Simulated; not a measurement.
# Calculations on Ta₂H

### Relaxation

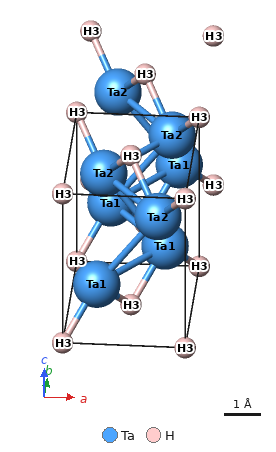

Starting structure of solid Ta2H (set up in C222). Style: ball-and-stick. Shown: the conventional cell (2 times the calculation's cell), repeated 1 × 2 × 1 with one cell outlined, from a free direction. Lengths and directions refer to the drawn axes.

All numbers below come from DFT PBE, scalar-relativistic, plane waves, PAW.

Input
```yaml
crystal:
  lattice:
    - [1.7204951073, -2.3714690318, 0.0]
    - [1.7204951073, 2.3714690318, 0.0]
    - [0.0, 0.0, 4.75856939]
  atoms:
    - { symbol: Ta, position: [0.0, 0.5, 0.26456977] }
    - { symbol: Ta, position: [0.5, 0.0, 0.73543023] }
    - { symbol: H, position: [0.0, 0.0, 0.0] }
basis:
  ecutwfc: 420
kpoints:
  mp_grid: { grid: [16, 16, 10] }
hamiltonian:
  xc: pbe
scf:
  occupations: { method: gaussian, width: 0.1 }
output:
  forces: true
  stress: true
  eigenvalues: true
relax:
  adjacent_minimum: "off"
  f_tol: 0.005
  max_steps: 80
  cell: { stress_tol: 0.05 }
```

What does the optimiser find from here?

Answer. No atom moves by more than 0.005 Å relative to the cell. The drawn cell changes as follows: a 3.441 → 3.424 Å (−0.5 %), b 4.743 → 4.771 Å (+0.6 %), c 4.759 → 4.798 Å (+0.8 %); the volume changes by +0.9 %. Some distances before and after: Ta1–Ta2 3.263 → 3.287 Å, Ta1–Ta2 (another image) 2.825 → 2.836 Å, Ta1–Ta2 (another image) 3.050 → 3.060 Å, Ta1–H3 1.932 → 1.940 Å. The space group stays C222 (No. 21). After 4 accepted moves (7 points after the start) the energy has fallen by 1.5 meV per atom. Largest force component: 0.023 eV/Å at the start, 0.00018 eV/Å at the end. Pressure: 2.13 GPa at the start and 0.00 GPa at the end. The line search rejected the trial step at point 1 of the run, counted from 0. At 2 points the geometry stayed and the basis and grid were re-selected for the new cell (energy shift of 0.1 meV per atom at most each time).

Step by step:

```csv
step,"E − E(0), meV/atom","largest force component, eV/Å","pressure, GPa","volume, Å³/atom",note
0,0.00,0.0232,2.13,12.944,
1,7.76,0.2516,-5.63,13.426,rejected
2,-1.34,0.0289,0.03,13.057,
3,-1.37,0.0103,-0.05,13.065,
4,-1.37,0.0014,0.01,13.061,
5,-1.47,0.0014,0.02,13.061,"same geometry, new basis"
6,-1.47,0.0002,0.00,13.062,
7,-1.47,0.0002,0.00,13.062,"same geometry, new basis"
```

After the run, drawn alike:

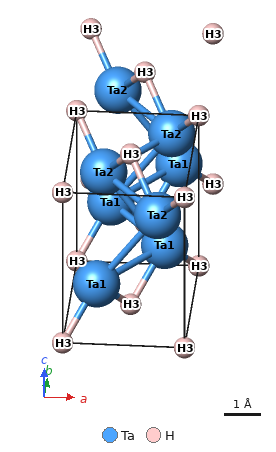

### Relaxation

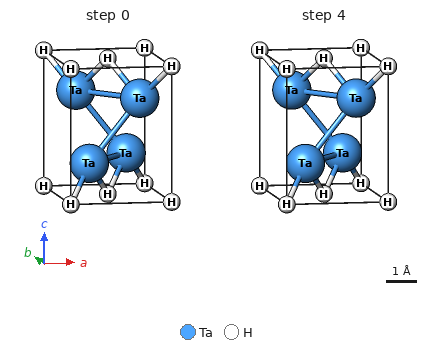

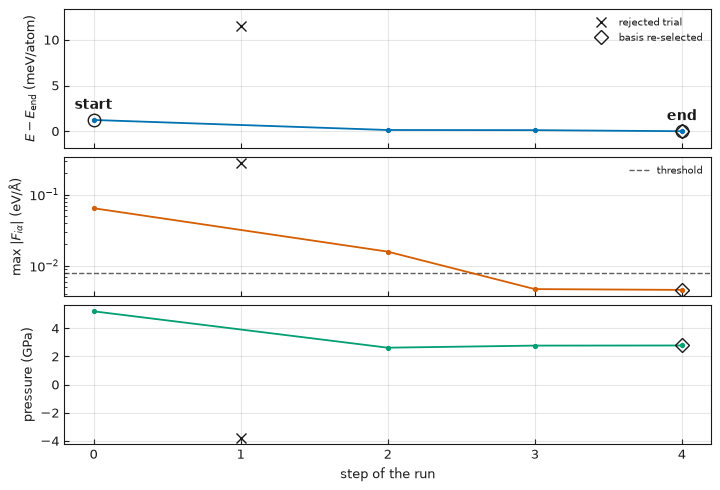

First and last geometry of a relaxation of a crystal of Ta₂H (set up in C222), with the history of the run. A ball-and-stick model of the cell of the calculation, seen slightly off an axis.

Case: uniaxial strain along c of -4.0 %; a, b and atoms relaxed.

Level of theory: DFT PBE, scalar-relativistic, plane waves, PAW.

Input file:
```yaml
crystal:
  lattice:
    - [3.4577498704, 0.0, 0.0]
    - [0.0, 4.8187450946, 0.0]
    - [0.0, 0.0, 4.6063086324]
  atoms:
    - { symbol: Ta, position: [0.25, 0.25, 0.2642862084] }
    - { symbol: Ta, position: [0.25, 0.75, 0.7357137916] }
    - { symbol: Ta, position: [0.75, 0.75, 0.2642862084] }
    - { symbol: Ta, position: [0.75, 0.25, 0.7357137916] }
    - { symbol: H, position: [0.0, 0.0, 0.0] }
    - { symbol: H, position: [0.5, 0.5, 0.0] }
basis:
  ecutwfc: 420
kpoints:
  mp_grid: { grid: [10, 8, 8] }
hamiltonian:
  xc: pbe
scf:
  occupations: { method: gaussian, width: 0.1 }
output:
  forces: true
  stress: true
  eigenvalues: true
relax:
  adjacent_minimum: "off"
  f_tol: 0.008
  max_steps: 40
  cell: { stress_tol: 0.05, fix: [c, angles] }
```

**What do the curves and the structures tell?**

It converged. Over 2 accepted moves (4 points after the start) the energy falls by 1.2 meV per atom. Largest force component: 0.064 eV/Å at the start, 0.0046 eV/Å at the end. Pressure: 5.21 GPa at the start and 2.78 GPa at the end. The line search rejected the trial step at point 1 of the run, counted from 0. At 1 point the geometry stayed and the basis and grid were re-selected for the new cell (energy shift of 0.1 meV per atom at most each time). No atom moves by more than 0.005 Å relative to the cell. The volume changes by +1.2 %, with a 3.458 → 3.479 Å (+0.6 %), b 4.819 → 4.845 Å (+0.5 %), c unchanged at 4.606 Å. Some distances before and after: Ta1–Ta3 2.965 → 2.982 Å, Ta1–Ta2 3.244 → 3.256 Å, Ta1–Ta4 2.776 → 2.786 Å, Ta1–H5 1.918 → 1.924 Å. The space group stays C222 (No. 21).

```csv
step,"E − E(0), meV/atom","largest force component, eV/Å","pressure, GPa","volume, Å³/atom",note
0,0.00,0.0644,5.21,12.792,
1,10.32,0.2767,-3.79,13.386,rejected
2,-1.10,0.0158,2.63,12.949,
3,-1.11,0.0047,2.77,12.939,
4,-1.23,0.0046,2.78,12.939,"same geometry, new basis"
```

### A change

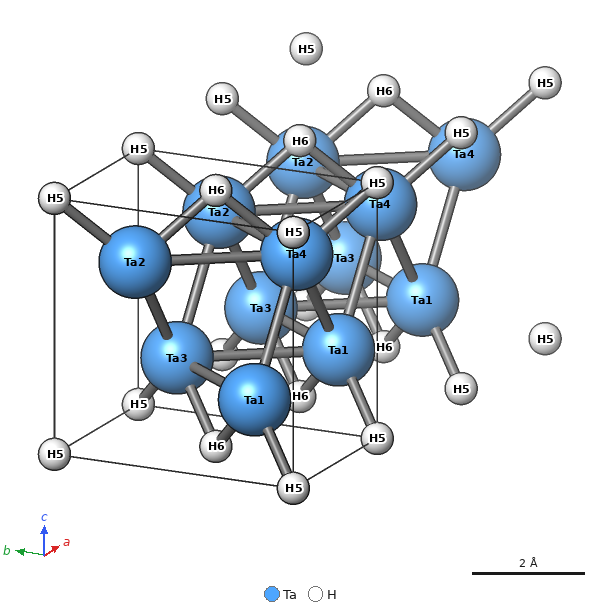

This is crystalline Ta2H (set up in C222). Style: ball-and-stick. Shown: the cell of the calculation, repeated 3 × 1 × 1 with one cell outlined, from a free direction.

Level of theory: DFT PBE, scalar-relativistic, plane waves, PAW. Set-up: plane-wave cutoff 420 eV; k-point mesh 10 × 8 × 8; occupations gaussian; smearing width 0.1 eV; no spin polarisation.

The variant: Uniaxial strain along c, −2.0 %, is applied. The a and b axes and the atoms are relaxed.

What does the calculation give for the changed structure?

Answer. The volume changes by −0.4 %, with a 3.424 → 3.453 Å (+0.9 %), b 4.771 → 4.806 Å (+0.7 %), c 4.798 → 4.702 Å (−2.0 %). No atom moves by more than 0.005 Å relative to the cell. Near-neighbour distances before and after: Ta–Ta 3.060 → 3.026 Å, Ta–Ta 2.836 → 2.810 Å, Ta–Ta 2.936 → 2.959 Å, H–Ta 1.940 → 1.932 Å. The space group stays C222 (No. 21). The energy rises by 2.9 meV per atom. The pressure goes from 0.1 to 1.3 GPa. The principal stresses (compression positive) are 3.9 GPa along c and none across it.

Drawn alike, the variant:

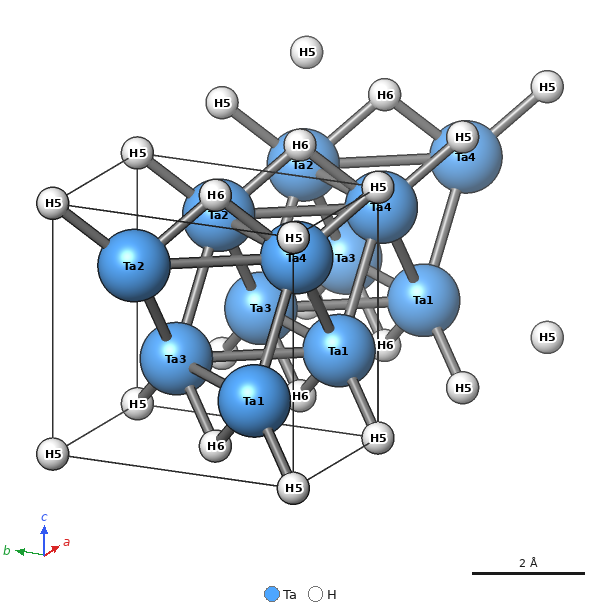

### Series

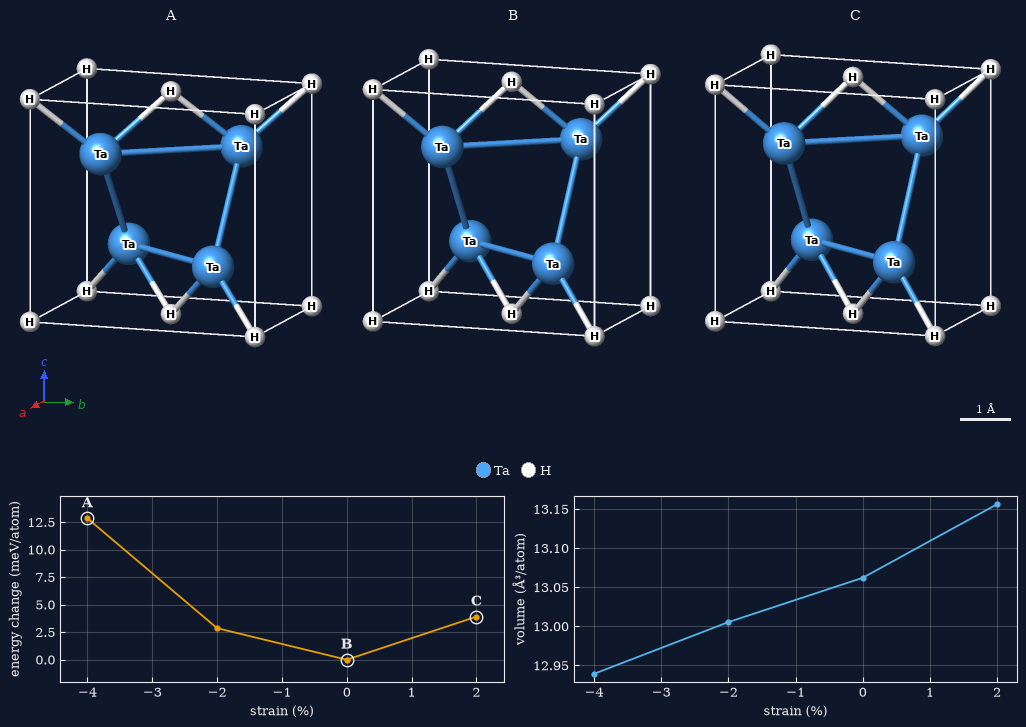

Members of a series of calculations on solid Ta₂H (set up in C222), marked on the first curve. The picture is a ball-and-stick view of the cell of the calculation, seen slightly off an axis.

All numbers below come from DFT PBE, scalar-relativistic, plane waves, PAW. (plane-wave cutoff 420 eV; k-point mesh 10 × 8 × 8; occupations gaussian; smearing width 0.1 eV; no spin polarisation)

### Describe the series.

Uniaxial strain along c; a, b and atoms relaxed. A (strain −4.0 %): energy change 12.8 meV/atom, volume 12.94 Å³ per atom. B (strain 0.0 %): energy change 0.0 meV/atom, volume 13.06 Å³ per atom. C (strain 2.0 %): energy change 3.9 meV/atom, volume 13.16 Å³ per atom. The rest compares A with C. The drawn cell changes as follows: a 3.479 → 3.407 Å (−2.1 %), b 4.845 → 4.735 Å (−2.3 %), c 4.606 → 4.894 Å (+6.2 %); the volume changes by +1.7 %. Some distances before and after: Ta–Ta 2.984 → 2.916 to 3.099 Å, Ta–Ta 2.786 → 2.867 Å, H–Ta 1.924 → 1.950 Å.

Wall times, where recorded: PBE single point (6 atoms), 24 s on one thread; PBE cell relaxation (4 runs, 3 to 6 atoms), 97 s to 2.1 min each on 1 to 2 threads. They ran on Arm Neoverse V1 (where recorded). Launch command of the longest: `dft run input.yaml --threads 2 --pin off --max-ram 5120MiB --backend cpu --events-out ev --progress --plain --runs-dir out`. This isn't a like-for-like benchmark. Some hosts were shared, so the times are rough. The program was a development build.
